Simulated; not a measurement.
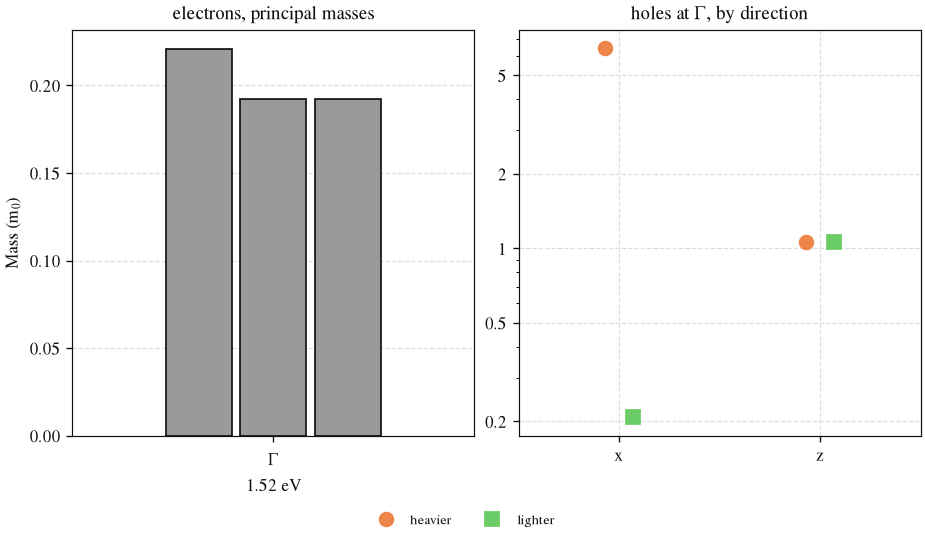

Effective masses at the band extrema of CuI, space group P4/nmm, 4 atoms in the cell, in a cell relaxed beforehand (a = 4.006 Å, c = 6.474 Å (tetragonal axes)), in units of the free-electron mass, from finite differences of the levels. Left, the three principal masses of each conduction valley, with its energy above the valence top; right, the masses of the bands that meet at the valence top.

Computed with an electronic-structure code: PBEsol, built-in PAW set, no spin polarisation, no spin-orbit coupling, 6×6×4 k mesh, 420 eV cutoff, fixed occupations.

What are the masses of the lowest valley?

It lies at Γ, 1.52 eV above the valence top, with one mass of 0.221 and two of 0.192. Its 1 equivalent valley gives a density-of-states mass N^(2/3) (m1 m2 m3)^(1/3) = 0.201.

How do the hole masses depend on direction?

Along x (in the plane) 6.46 and 0.208; along z (along c) 1.07 and 1.07.

Not shown: a further valence band at Γ, 0.966 eV under the top.

Spin-orbit coupling is left out, which matters for I. The PAW data sets were made with another functional. LDA, GGA and most meta-GGA functionals understate gaps. Measurements of this composition are mostly on another form, of space group No. 216. Without spin-orbit coupling the bands that meet at the top aren't the heavy and light holes of experiment. An understated gap makes light masses too light.

Timing: the run behind this (4 atoms in its input) took 7.7 s of wall time on 2 threads of Intel Xeon Platinum 8124M (Skylake/Cascade Lake), with a peak memory of 0.47 GiB. Launch command: `dft run input.yaml --threads 2 --pin off --max-ram 6144MiB --backend cpu --events-out ev --progress --plain --runs-dir out`. The host was shared with other jobs. The program was a development build.
